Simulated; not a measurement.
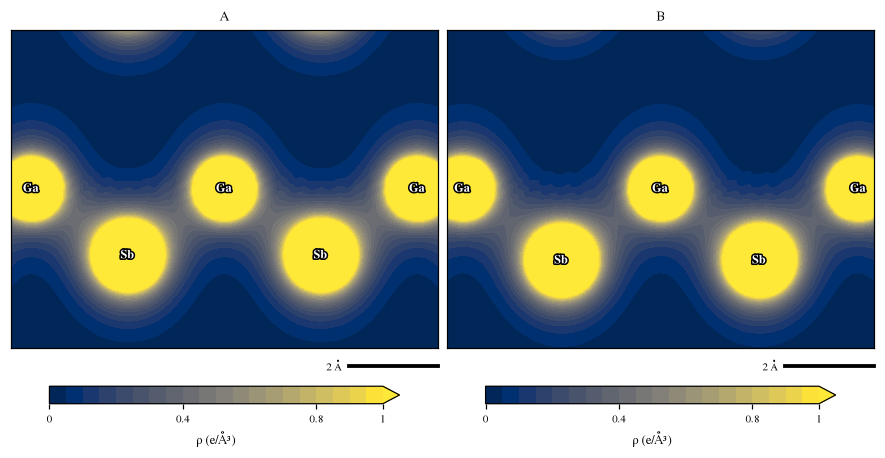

GaSb. The valence charge density (pseudo) of two cells that differ in size and shape, on the (11̄0) plane of each (indices in the axes of the calculation cell), at one length scale and on one colour scale; one has 27.9 and the other 31.6 Å³ an atom.

Space group I-4m2.

Computed with DFT PBE, scalar-relativistic, plane waves, PAW.

The density is the valence pseudo-density of a PAW calculation; it isn't the true density close to the nuclei.

Which panel shows the smaller cell, and what does the compression change?

Panel A is the smaller cell, by 12 % in volume. From the larger cell to the smaller, Ga–Sb goes from 2.74 to 2.63 Å, and the density at its midpoint from 0.37 to 0.43 e/Å³; the pressure goes from −2.0 to 3.8 GPa.

Of two timed runs behind this (PBE single point; inputs of 2 atoms), the shorter took 8.7 s of wall time and the longer 10 s, on one thread of AMD EPYC 9R45 (Zen 5). The hosts were shared, so the times are rough. The program was a development build.
